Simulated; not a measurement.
MgO: several calculations on one system

Part 1: Vibrations

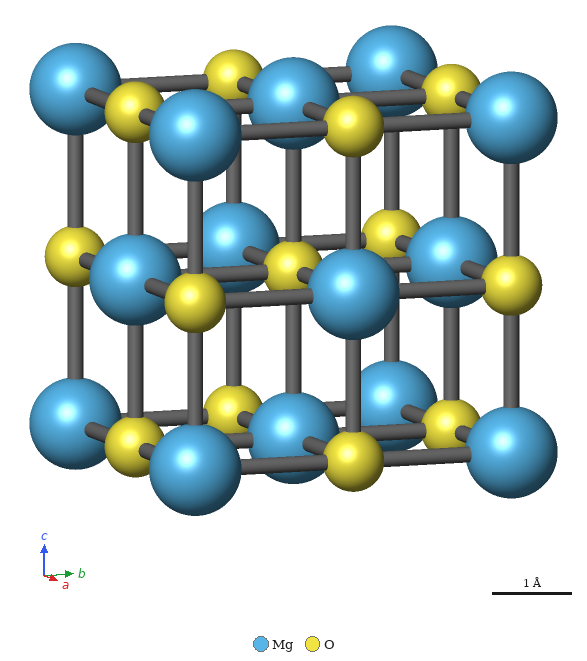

Phonons of crystalline MgO relaxed at −3 GPa, space group Fm-3m (No. 225), at the zone centre. A ball-and-stick model of the conventional cell (4 times the calculation's cell), seen slightly off an axis. Lengths and directions refer to the drawn axes.

All numbers below come from DFT PBE, scalar-relativistic, plane waves, PAW.

Input file:
```yaml
crystal:
  lattice:
    - [0.0, 2.1417990665, 2.1417990665]
    - [2.1417990665, 0.0, 2.1417990665]
    - [2.1417990665, 2.1417990665, 0.0]
  atoms:
    - { symbol: Mg, position: [0.0, 0.0, 0.0] }
    - { symbol: O, position: [0.5, 0.5, 0.5] }
basis:
  ecutwfc: 420
kpoints:
  mp_grid: { grid: [10, 10, 10] }
hamiltonian:
  xc: pbe
scf:
  occupations: { method: fixed }
output:
  eigenvalues: true
phonons:
  method: dfpt
  dielectric: true
  rigid_motions: translations
  eigenvectors: true
```

Command:
```bash
dft run input.yaml --threads 1 --pin off --max-ram 3072MiB --backend cpu --events-out ev --progress --plain --runs-dir out
```

Frequencies are those without the non-analytic (LO–TO) term.

Give the spectrum at this point.

The calculation's cell holds 2 atoms, so there are 3 optical modes, in 1 level. The optical modes span T₁u. No level is unstable.

```tsv
level	symmetry	frequency (cm⁻¹)	activity
1	T₁u	345	infrared-active
```

The modes drawn as arrows (one member of each degenerate set):

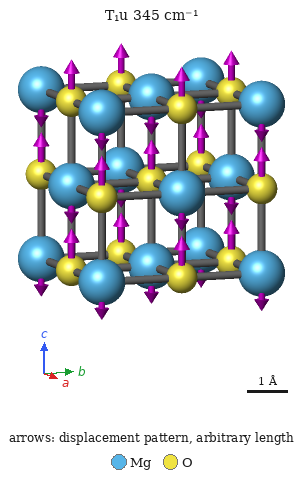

Part 2: Vibrations

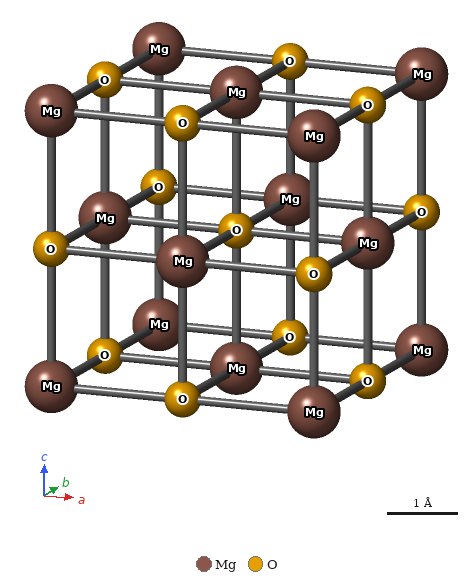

Normal modes of a crystal of MgO relaxed at 16 GPa, space group Fm-3m (No. 225), at the zone centre. Style: ball-and-stick. Shown: the conventional cell (4 times the calculation's cell), slightly off an axis. Lengths and directions refer to the drawn axes.

These are results of DFT PBEsol, scalar-relativistic, plane waves, PAW, not measurements.

Input
```yaml
crystal:
  lattice:
    - [0.0, 2.048076204, 2.048076204]
    - [2.048076204, 0.0, 2.048076204]
    - [2.048076204, 2.048076204, 0.0]
  atoms:
    - { symbol: Mg, position: [0.0, 0.0, 0.0] }
    - { symbol: O, position: [0.5, 0.5, 0.5] }
basis:
  ecutwfc: 420
kpoints:
  mp_grid: { grid: [10, 10, 10] }
hamiltonian:
  xc: pbesol
scf:
  occupations: { method: fixed }
output:
  eigenvalues: true
phonons:
  method: dfpt
  dielectric: true
  rigid_motions: translations
  eigenvectors: true
```

Launched with:
```bash
dft run input.yaml --threads 1 --pin off --max-ram 3072MiB --backend cpu --events-out ev --progress --plain --runs-dir out
```

Frequencies are those without the non-analytic (LO–TO) term.

### Which optical modes does it have, at what frequencies, and is it stable there?

The calculation's cell holds 2 atoms, so there are 3 optical modes, in 1 level. The optical modes span T₁u. No level is unstable.

```csv
level,symmetry,frequency (cm⁻¹),activity
1,T₁u,468,infrared-active
```

The modes drawn as arrows (one member of each degenerate set):

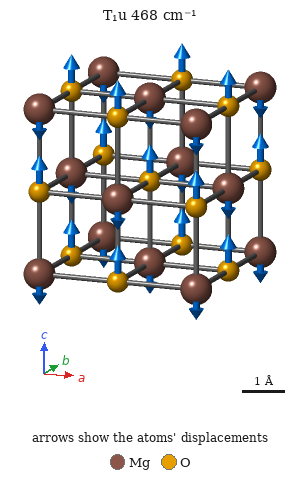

Part 3: One mode

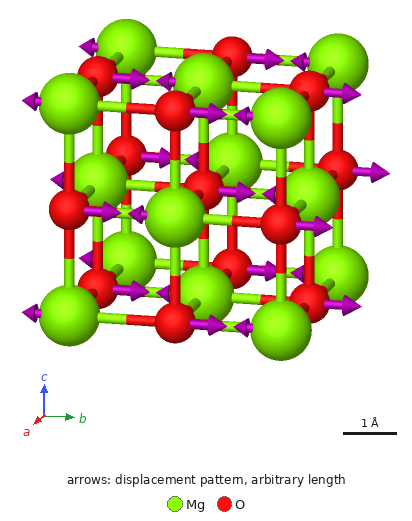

One vibrational mode of crystalline MgO relaxed at 9 GPa at the zone centre. The purple arrows give the relative displacements of the atoms. Style: ball-and-stick. Shown: the conventional cell (4 times the calculation's cell), slightly off an axis. Lengths and directions refer to the drawn axes.

Theory: DFT PBE, scalar-relativistic, plane waves, PAW.

The input:
```yaml
crystal:
  lattice:
    - [0.0, 2.0889564158, 2.0889564158]
    - [2.0889564158, 0.0, 2.0889564158]
    - [2.0889564158, 2.0889564158, 0.0]
  atoms:
    - { symbol: Mg, position: [0.0, 0.0, 0.0] }
    - { symbol: O, position: [0.5, 0.5, 0.5] }
basis:
  ecutwfc: 420
kpoints:
  mp_grid: { grid: [10, 10, 10] }
hamiltonian:
  xc: pbe
scf:
  occupations: { method: fixed }
output:
  eigenvalues: true
phonons:
  method: dfpt
  dielectric: true
  rigid_motions: translations
  eigenvectors: true
```

Run as
```bash
dft run input.yaml --threads 1 --pin off --max-ram 3072MiB --backend cpu --events-out ev --progress --plain --runs-dir out
```

Frequencies are those without the non-analytic (LO–TO) term.

What mode is this, and where does it lie in the spectrum?

Answer. This is the T₁u mode (triply degenerate; one member of the set is drawn) at 12.4 THz, the only optical level, infrared-active by symmetry. The O sublattice moves against the Mg sublattice, along b; it stretches short Mg–O bonds (2.09 Å); the kinetic energy is shared as O 60 %, Mg 40 %. Its infrared intensity is 28 (D/Å)²/amu for the set. The value is the transverse one; the longitudinal partner lies at 718 cm⁻¹.

Wall time of the runs: PBEsol phonon run, 7.3 s on one thread of Arm Neoverse V2; PBE phonon run (2 runs), 10 to 12 s each on one thread of Arm Neoverse V1. Each time covers all that its run computed. The hosts were shared, and the program was a development build.
